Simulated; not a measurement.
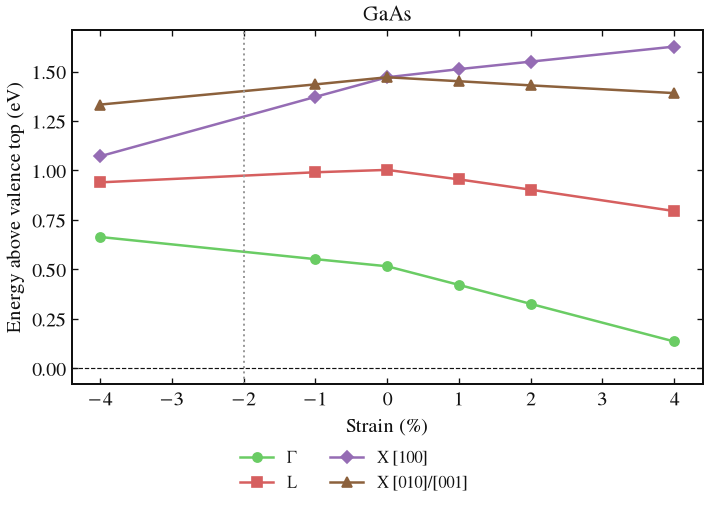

Lowest conduction level at each named k point, counted from the valence-band top at Γ. One run is left out (dotted line).

System: zincblende GaAs, space group F-43m, 2 atoms in the primitive cell; unstrained, cubic a = 5.654 Å. The cell is strained along x by the value listed, with the other lengths fixed. The atoms keep their fractional positions. Points keep the names of the unstrained cell; those that the strain makes unlike carry their directions on the cubic axes x, y, z. Level of theory: PBE, built-in PAW, no spin polarisation, no spin-orbit coupling, 8×8×8 k mesh, 420 eV cutoff.

| strain | Γ (eV) | L (eV) | X [100] (eV) | X [010]/[001] (eV) |
| --- | --- | --- | --- | --- |
| −4 % | 0.66 | 0.94 | 1.07 | 1.33 |
| −1 % | 0.55 | 0.99 | 1.37 | 1.44 |
| 0 % | 0.52 | 1.00 | 1.47 | 1.47 |
| +1 % | 0.42 | 0.96 | 1.51 | 1.45 |
| +2 % | 0.33 | 0.90 | 1.55 | 1.43 |
| +4 % | 0.14 | 0.79 | 1.63 | 1.39 |

Q: Estimate the values at −2 %.

A: Fits through the other points give 0.61 eV at Γ, 0.99 eV at L, 1.29 eV at X [100] and 1.42 eV at X [010]/[001] (parabolas). The run itself gives 0.59, 0.98, 1.27 and 1.40 eV, within 0.02 eV of the estimates.

Q: How does the strain split the X points of the conduction band?

A: Unstrained, the X points are equivalent. At −4 % the lowest conduction level is 1.07 eV at X [100] and 1.33 eV at X [010]/[001] above the valence top, a splitting of 0.26 eV, or 65 meV for each 1 % of strain on average.

The strain splits the threefold valence top at Γ, and levels count from its highest part. Spin-orbit coupling is left out, which matters for As. LDA, GGA and most meta-GGA functionals understate gaps.

Run times: 7 timed runs behind this (PBE single point; inputs of 2 atoms) took 0.4 to 2.7 s of wall time each (median 1.9 s), on 2 threads of various AMD EPYC and Arm Neoverse processors. Launch command: `dft run input.yaml --threads 2 --pin off --max-ram 5632MiB --backend cpu --events-out ev --progress --plain --runs-dir out`. The hosts were shared, so the times are rough. The program was a development build.
